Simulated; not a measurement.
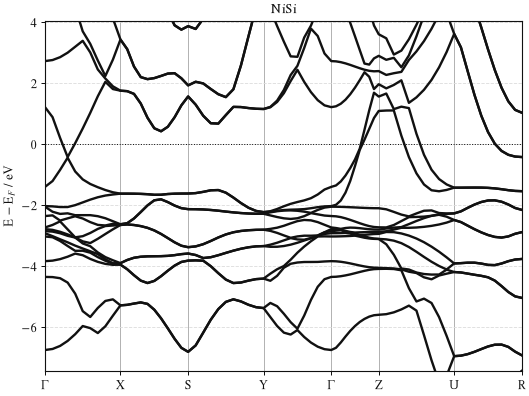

Band structure. Energies are counted from the Fermi level. The path runs straight from each named point to the next.

Calculation on NiSi, space group Pmmn, 4 atoms in the cell; a = 2.94 Å, b = 3.28 Å, c = 4.68 Å, α = 90.00°, β = 90.00°, γ = 90.00°.

PBE, all-electron LAPW, collinear spin, ferromagnetic start that ends with little or no moment, no spin-orbit coupling, 9×8×6 k mesh in the self-consistent step, Fermi-Dirac smearing of 0.05 eV.

Question: Is there a gap at the Fermi level?

Answer: A metal: 4 bands cross the Fermi level along this path.

Question: On which lines of the path do bands cross the Fermi level?

Answer: Bands cross the Fermi level on Γ–X, Γ–Z, Z–U and U–R, and not on X–S, S–Y and Y–Γ.

The cell is at 7 GPa in this functional. The cell is a database's computed one. Bands are joined in order of energy, so crossings between the computed points show as kinks or gaps. In reduced coordinates of the cell that was run, X is (0.5, 0, 0), S is (0.5, 0.5, 0), Y is (0, 0.5, 0), Z is (0, 0, 0.5), U is (0.5, 0, 0.5) and R is (0.5, 0.5, 0.5).

Time and hardware: a run of the calculation behind this (4 atoms in its input) took 36 s of wall time on 4 threads of Intel Xeon Platinum 8259CL (Skylake/Cascade Lake), with a peak memory of 0.98 GiB. The host was shared, so the time is rough. The program was a development build.
